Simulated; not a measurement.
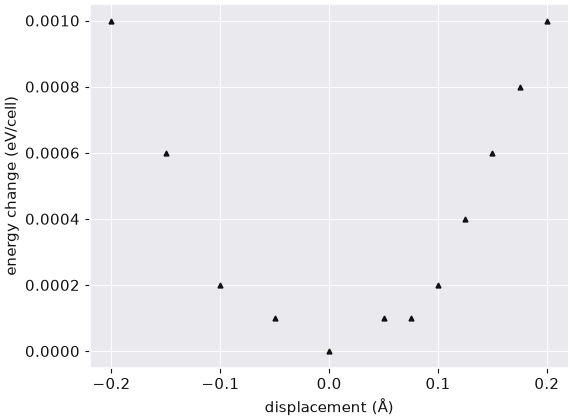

The plot gives the computed energy change against displacement.

Method: all atoms of one element of a crystal moved along a line, all else fixed, by plane-wave density functional theory with PAW datasets, free energies less that of the undisturbed cell, pressure positive in compression; scalar-relativistic. Level: PBE, no spin polarisation.

**For which of these solids was it computed?**
A. InSb, P4/mmm (No. 123), 29.4 Å³/atom, moved element In, direction [0.70711, 0.70711, 0.0]
B. GaN, F-43m (No. 216), 11.8 Å³/atom, moved element N, direction [0.57735, -0.57735, -0.57735]
C. BN, F-43m (No. 216), 6.0 Å³/atom, moved element N, direction [0.0, 1.0, 0.0]

A, InSb: energy change from 0.0000 eV/cell to 0.0010 eV/cell. The others give: GaN, energy change from 0.0000 eV/cell to 0.0677 eV/cell; BN, energy change from 0.00 eV/cell to 2.27 eV/cell.

For BN, limits of the calculation: coarse k mesh; cutoff under the advised one; reference crystal is not relaxed.

For InSb, limits of the calculation: reference crystal is not relaxed.

Timing: 27 of the runs behind this (PBE single point; inputs of 2 atoms) took 0.84 s to 1.8 min of wall time each (median 1.8 s), on one thread of various AMD EPYC and Intel Xeon processors. The hosts were shared, so the times are rough. The program was a development build.
